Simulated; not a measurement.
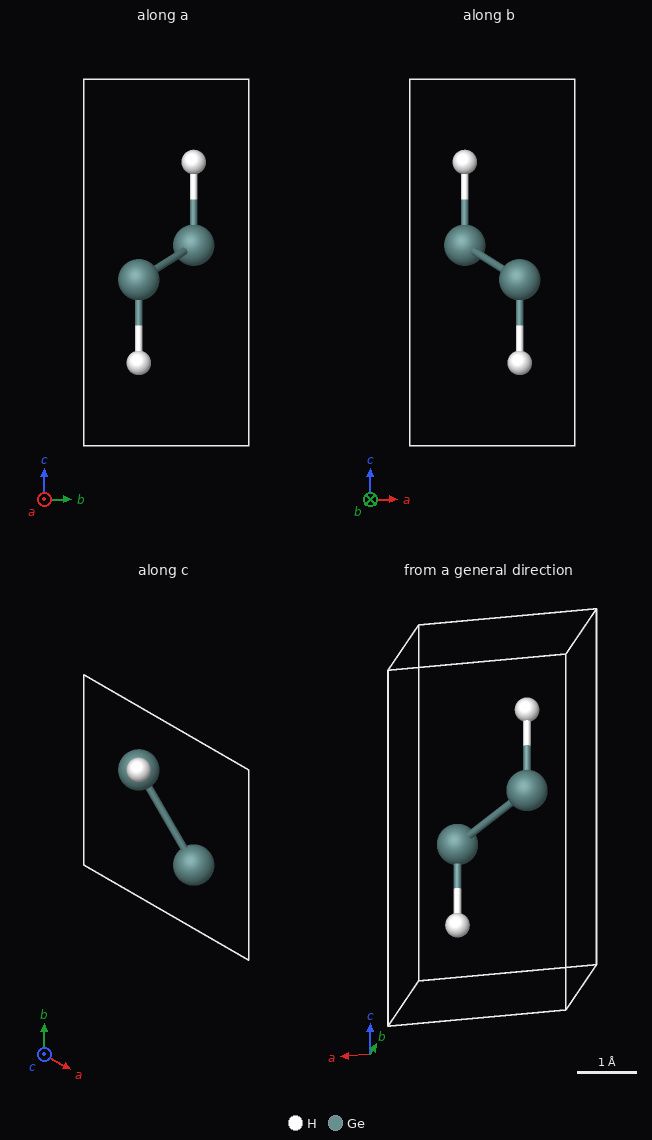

Figure: ball-and-stick view along the a axis, along the b axis, along the c axis and from a general direction. The frame is the conventional unit cell; atoms at its boundary are shown with their periodic copies.

Edges and angles: a = 3.23 Å, b = 3.23 Å, c = 6.23 Å, α = 90.00°, β = 90.00°, γ = 120.00°.

Bonding distances used: Ge–Ge up to 2.15 Å, Ge–H up to 1.78 Å (cut-off distances).

> Read off the composition.

GeH. The cell holds 2 Ge, 2 H, counting shared atoms by their share.

> How is H coordinated?

Each H has one Ge at about 1.4 Å.

> How far does the bonding extend?

The bonds build GeH layers parallel to (001).

The initial geometry was a structure listed in the Materials Project, with elements exchanged, so it need not be a known form of the compound. The cell was then strained or its atoms displaced on purpose. An electronic-structure calculation with the program was run on it.

At this level of theory the cell isn't at rest (compressed, at 73 GPa and force components up to 6.2 eV/Å), so its distances can differ from those at equilibrium, the more so the softer the solid.

The PBE single point behind this (4 atoms in its input) took 5 s on one thread (processor not recorded). The command was `dft run input.yaml --threads 1 --pin off --max-ram 1331MiB --backend cpu --events-out ev --progress --plain --runs-dir out`. The program was a development build.
